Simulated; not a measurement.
**Run report: Ti₂O, single-point calculation (part 1 of 2)**

Ti₂O (slab, 21 atoms in the cell), computed with DFT PBE, scalar-relativistic, plane waves, PAW, no spin polarisation.

The structure derives from an entry of the Crystallography Open Database. It belongs to a series of runs on one base structure; here: (1 0 2) slab cut from the bulk. Figures and captions count atoms from 1; the log counts them from 0 in places.

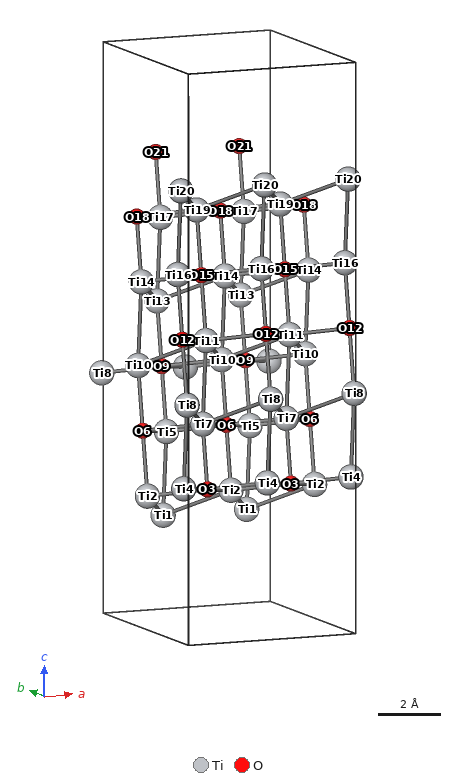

Fig. 1: The input geometry (ball-and-stick view of the 2 × 1 repeat of the cell, with the vacuum cut short, seen slightly off an axis; atoms are numbered from 1 in the order of the input). An atom can appear more than once, as a periodic image.

### Input file
```yaml
crystal:
  lattice:
    - [2.9789705482, 0.0, 0.0]
    - [0.0, 7.050796501, 0.0]
    - [0.0, 0.0, 26.9578126456]
  atoms:
    - { symbol: Ti, position: [0.5, 0.787116143, 0.2782124833] }
    - { symbol: Ti, position: [0.0, 0.4806448546, 0.3174752716] }
    - { symbol: O, position: [0.5, 0.2677609977, 0.3304549266] }
    - { symbol: Ti, position: [0.0, 0.0548771407, 0.3434345816] }
    - { symbol: Ti, position: [0.5, 0.7484058523, 0.38269737] }
    - { symbol: O, position: [0.0, 0.5355219953, 0.395677025] }
    - { symbol: Ti, position: [0.5, 0.3226381384, 0.40865668] }
    - { symbol: Ti, position: [0.0, 0.01616685, 0.4479194683] }
    - { symbol: O, position: [0.5, 0.803282993, 0.4608991233] }
    - { symbol: Ti, position: [0.0, 0.590399136, 0.4738787783] }
    - { symbol: Ti, position: [0.5, 0.2839278476, 0.5131415667] }
    - { symbol: O, position: [0.0, 0.0710439907, 0.5261212217] }
    - { symbol: Ti, position: [0.5, 0.8581601337, 0.5391008767] }
    - { symbol: Ti, position: [0.0, 0.5516888453, 0.578363665] }
    - { symbol: O, position: [0.5, 0.3388049883, 0.59134332] }
    - { symbol: Ti, position: [0.0, 0.1259211314, 0.604322975] }
    - { symbol: Ti, position: [0.5, 0.819449843, 0.6435857634] }
    - { symbol: O, position: [0.0, 0.606565986, 0.6565654184] }
    - { symbol: Ti, position: [0.5, 0.393682129, 0.6695450734] }
    - { symbol: Ti, position: [0.0, 0.0872108406, 0.7088078617] }
    - { symbol: O, position: [0.5, 0.8743269837, 0.7217875167] }
basis:
  ecutwfc: 420
kpoints:
  mp_grid: { grid: [12, 5, 1] }
hamiltonian:
  xc: pbe
scf:
  occupations: { method: gaussian, width: 0.1 }
output:
  forces: true
  stress: true
  eigenvalues: true
efield:
  axis: 3
  dipole_correction: true
  ramp_width: 0.04
```

Machine: 4 threads of Arm Neoverse V2, 24 GiB of memory available, shared host.

Run as:
```bash
dft run input.yaml --threads 4 --pin off --max-ram 10240MiB --backend cpu --events-out ev --progress --plain --runs-dir out
```

### Log
```
Engine: dft, aarch64-unknown-linux-gnu
Pseudopotentials: kind: paw
Pseudopotential: Ti, paw, valence charge 12, recommended cutoff 420 eV (normal), Ti.paw
Pseudopotential: O, paw, valence charge 6, recommended cutoff 420 eV (normal), O.paw
Functional definition: PBE
  parameter kappa = 0.804
  parameter beta = 0.06672455060314922
  exchange = pbe_x(kappa = kappa, mu = beta*pi^2/3)
  correlation = pbe_c(beta = beta)
Crystal: 21 atoms, lattice volume = 566.225 Å³
Basis set: ecut = 420 eV, 10957 PW (Γ), exchange–correlation on 40×96×384 points (8 copies of the dense FFT grid, shifted against one another)
Bands: 126, of which v1, the nominal top of the filled ones, is band 105 counted from 1 (104 counted from 0)
Symmetry: 2 space group operations
Space group: Pm (ITA 6), of the structure as read, at distance tolerance 8.3e-5 Å
k-points: 21 of 60 (time reversal used)
Non-local potential: Ti, projectors of the file, l = 0: 3, l = 1: 2, l = 2: 3, l = 3: 1
Non-local potential: O, projectors of the file, l = 0: 2, l = 1: 2, l = 2: 1
PAW form: soft (Blöchl's): semilocal exchange-correlation on the pseudo side does not see the compensation charge
PAW one-centre angular grid: Ti, 590 points (default); XC on 64 Gauss nodes
PAW one-centre angular grid: O, 110 points (default); XC on 64 Gauss nodes
Initial density: superposition of atomic densities (neutral atoms: chi_scale 0, normalization atom), corrected by the library's trained network
Initial wavefunctions: pseudopotential atomic-orbital guess
Functional: x = pbe(κ = 0.804, μ = 0.2195149727645171), c = pbe(β = 0.06672455060314922)
SCF iter   1: F=—  HF=-38982.106564 eV  |F-HF|=—  |Δ(HF+E_count)|=         —  Δρ=1.00e-2  dr2=4.15e0  ethr=1.77e-3  p=-0.102 e·Å  D=-3.27e-2 V/Å  ΔV_dip=0.88 eV  dr2_dipole=6.50e-1  V_vac-E_F(+/−)=4.36/3.48 eV  ⟨swp⟩=8.2  Hψ=11851  notcnv=0
efield: sawtooth ramp at fractional position 0.9800 (placed from the atoms, in the widest stretch of the axis that holds none; the zero of the levels goes with the place), width 0.0400; the density the first Hamiltonian is built on has a dipole p = -0.102 e·Å; the dipole correction subtracts the counter field D = -3.27e-2 V/Å, which shifts the + side's vacuum level by +0.88 eV against the − side's; the planar-averaged density in the ramp window peaks in size at 3.4e-5 e/Å³
preconditioner: auto → LDOS  [metal: Δε(μ)=0.021 eV  Ē_g=7.084 eV  σ=0.100 eV  W_gap=0.12  n_scr=112 (ndim 8)  ℏωp=15.4 eV  f_vac=0.482  D(μ)=10.47/eV (n_scr^D=46)  β→1.0]
SCF iter   2: F=—  HF=-38982.066137 eV  |F-HF|=—  |Δ(HF+E_count)|=   4.04e-2  Δρ=8.77e-3  dr2=3.93e0  ethr=1.77e-3  p=-0.154 e·Å  D=-4.93e-2 V/Å  ΔV_dip=1.33 eV  dr2_dipole=1.31e0  V_vac-E_F(+/−)=4.61/3.28 eV  ⟨swp⟩=2.0  Hψ=3331  notcnv=0  defer=236
SCF iter   3: F=—  HF=-38981.985240 eV  |F-HF|=—  |Δ(HF+E_count)|=   8.09e-2  Δρ=1.77e-3  dr2=9.27e-2  ethr=1.77e-3  p=-0.145 e·Å  D=-4.62e-2 V/Å  ΔV_dip=1.25 eV  dr2_dipole=9.18e-3  V_vac-E_F(+/−)=4.54/3.30 eV  ⟨swp⟩=2.1  Hψ=2800  notcnv=0  defer=226
SCF iter   4: F=—  HF=-38981.991904 eV  |F-HF|=—  |Δ(HF+E_count)|=   6.66e-3  Δρ=1.45e-3  dr2=2.25e-2  ethr=4.41e-5  p=-0.157 e·Å  D=-5.03e-2 V/Å  ΔV_dip=1.36 eV  dr2_dipole=2.41e-3  V_vac-E_F(+/−)=4.60/3.24 eV  ⟨swp⟩=2.0  Hψ=3653  notcnv=0  defer=180
SCF iter   5: F=—  HF=-38981.989753 eV  |F-HF|=—  |Δ(HF+E_count)|=   2.15e-3  Δρ=3.57e-4  dr2=2.17e-3  ethr=1.07e-5  p=-0.158 e·Å  D=-5.06e-2 V/Å  ΔV_dip=1.36 eV  dr2_dipole=6.22e-4  V_vac-E_F(+/−)=4.59/3.22 eV  ⟨swp⟩=2.0  Hψ=3368  notcnv=0  defer=176
SCF iter   6: F=—  HF=-38981.990198 eV  |F-HF|=—  |Δ(HF+E_count)|=   4.45e-4  Δρ=3.89e-4  dr2=2.96e-3  ethr=1.04e-6  p=-0.160 e·Å  D=-5.12e-2 V/Å  ΔV_dip=1.38 eV  dr2_dipole=5.28e-4  V_vac-E_F(+/−)=4.58/3.20 eV  ⟨swp⟩=2.9  Hψ=3870  notcnv=0  defer=174
SCF iter   7: F=—  HF=-38981.990123 eV  |F-HF|=—  |Δ(HF+E_count)|=   7.55e-5  Δρ=9.32e-5  dr2=1.09e-4  ethr=1.04e-6  p=-0.161 e·Å  D=-5.15e-2 V/Å  ΔV_dip=1.39 eV  dr2_dipole=4.41e-6  V_vac-E_F(+/−)=4.58/3.19 eV  ⟨swp⟩=2.0  Hψ=3032  notcnv=0  defer=165
SCF iter   8: F=—  HF=-38981.990148 eV  |F-HF|=—  |Δ(HF+E_count)|=   2.50e-5  Δρ=5.96e-5  dr2=3.52e-5  ethr=5.20e-8  p=-0.161 e·Å  D=-5.16e-2 V/Å  ΔV_dip=1.39 eV  dr2_dipole=1.85e-7  V_vac-E_F(+/−)=4.58/3.19 eV  ⟨swp⟩=2.8  Hψ=3481  notcnv=0  defer=165
SCF iter   9: F=—  HF=-38981.990930 eV  |F-HF|=—  |Δ(HF+E_count)|=   7.83e-4  Δρ=1.72e-5  dr2=2.26e-6  ethr=1.68e-8  p=-0.162 e·Å  D=-5.17e-2 V/Å  ΔV_dip=1.39 eV  dr2_dipole=3.53e-7  V_vac-E_F(+/−)=4.58/3.19 eV  ⟨swp⟩=2.0  Hψ=3444  notcnv=0  defer=173
SCF iter  10: F=—  HF=-38981.990932 eV  |F-HF|=—  |Δ(HF+E_count)|=   1.21e-6  Δρ=6.42e-6  dr2=4.27e-7  ethr=1.08e-9  p=-0.162 e·Å  D=-5.17e-2 V/Å  ΔV_dip=1.39 eV  dr2_dipole=2.27e-7  V_vac-E_F(+/−)=4.58/3.19 eV  ⟨swp⟩=3.3  Hψ=4186  notcnv=0  defer=180
SCF iter  11: F=-38981.990932 eV  HF=-38981.990932 eV  |F-HF|=8.50e-8  |Δ(HF+E_count)|=   4.29e-7  Δρ=2.87e-6  dr2=5.90e-8  ethr=4.76e-11  p=-0.162 e·Å  D=-5.17e-2 V/Å  ΔV_dip=1.39 eV  dr2_dipole=1.65e-9  V_vac-E_F(+/−)=4.58/3.18 eV  ⟨swp⟩=19.0  Hψ=12273  notcnv=0
SCF 1 converged in 11 iterations: F = -38981.990932 eV  dr2 = 5.90e-8
  greatest PAW one-centre occupation: 0.999 electrons in one spin orbital (limit 2), on the Ti atom at site 16 (counted from 0), in its partial waves of l = 0
```

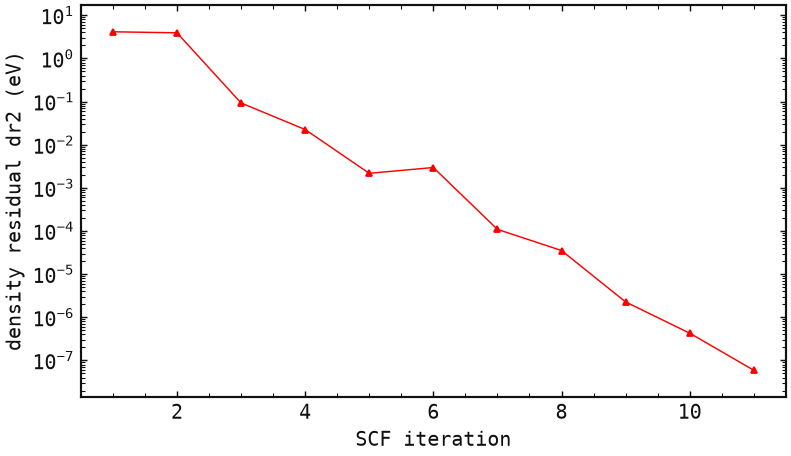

Fig. 2: Convergence of the self-consistent field: density residual dr2 against the SCF iteration. The residual falls almost steadily, with no more than small rises.

```
SCF converged after 11 iterations
Free energy (F): -38981.990932 eV
Harris-Foulkes:  -38981.990932 eV  (|F-HF|=8.50e-8)
Internal energy: -38981.927869 eV  (E = F + TS)
E sigma→0 (E₀):  -38981.959401 eV
Entropy (-TS):   -0.063063 eV (-3.003 meV/atom)
Fermi energy:    4.763281 eV
Dipole field:    D = -0.051737 V/Å  (p = -0.161894 e·Å, saw-weighted, corrected)
Work function:   Φ+ = 4.5788 eV   Φ− = 3.1841 eV
Levels:          The Fermi level and band energies are counted from a zero that moves with the ramp; work functions are not
--- Per-component energies (eV) ---
  E_band       = -4003.281536
  E_kinetic    = 5033.717170
  E_local      = -262018.142728  (includes V_loc(G=0)·N_el)
  E_nonlocal   = 442.721156
  E_hartree    = 128770.217426
  E_xc         = -1882.430178
  E_vxc        = -2368.609596  (∫ρ·V_xc dr)
  E_paw        = -15767.800318  (= ΣΔE_a)
  E_vpaw       = -2633.408189  (= ΣTr[D̂ρ^β])
  E_aug_tail   = 0.018451  (compensation charges beyond the density's cutoff)
  E_efield     = 0.004188  (sawtooth field / dipole correction)
  E_vefield    = 0.017860  (∫n·V_field dr)
  E_ewald      = 106439.766963
  E_smearing   = -0.063063  (= −TS)
  E_closure    = -0.000000  (closes the sum)
  Σ components = -38981.990932   (vs F -38981.990932, Δ=0.00e0)
--- Forces (eV/Å), atoms counted from 1 ---
  atom   1  Ti     0.00000000    -0.35725914     0.70955838
  atom   2  Ti     0.00000000     0.16009337     0.50112584
  atom   3  O      0.00000000    -0.21472466    -0.16422270
  atom   4  Ti     0.00000000     0.25509090    -0.43834541
  atom   5  Ti     0.00000000     0.19282828    -0.15543554
  atom   6  O      0.00000000    -0.06968976    -0.36097963
  atom   7  Ti     0.00000000     0.03189982    -0.09598801
  atom   8  Ti     0.00000000    -0.01910648    -0.07187056
  atom   9  O      0.00000000    -0.05384785    -0.04885298
  atom  10  Ti     0.00000000     0.07336637     0.01059378
  atom  11  Ti     0.00000000    -0.06047654     0.03125908
  atom  12  O      0.00000000     0.07530041    -0.05237392
  atom  13  Ti     0.00000000    -0.03562764     0.08530083
  atom  14  Ti     0.00000000     0.09003397     0.14279726
  atom  15  O      0.00000000     0.02384778     0.32779275
  atom  16  Ti     0.00000000    -0.12818470     0.23967031
  atom  17  Ti     0.00000000    -0.34704344     2.05479995
  atom  18  O      0.00000000    -0.19511529    -0.14808330
  atom  19  Ti     0.00000000     0.75913544    -0.95295906
  atom  20  Ti     0.00000000    -3.23488097     0.50647904
  atom  21  O      0.00000000     3.05437131    -2.12031798
  max |Σ_I F_I| component: 5.19e-5 eV/Å
--- Stress (GPa, compression-positive) ---
       -2.765468       0.000000       0.000000
        0.000000      -2.450804       0.574490
        0.000000       0.574490      -2.044501
  P = ⅓ Tr σ = -2.4203 GPa (-24.203 kbar)
--- Band table (eV; the first three rows and the last of 21) ---
```

Run time: the PBE single point behind this (21 atoms in its input) took 47 s (wall time) on 4 threads of Arm Neoverse V2. The machine was shared, so the time is rough. The program was a development build.
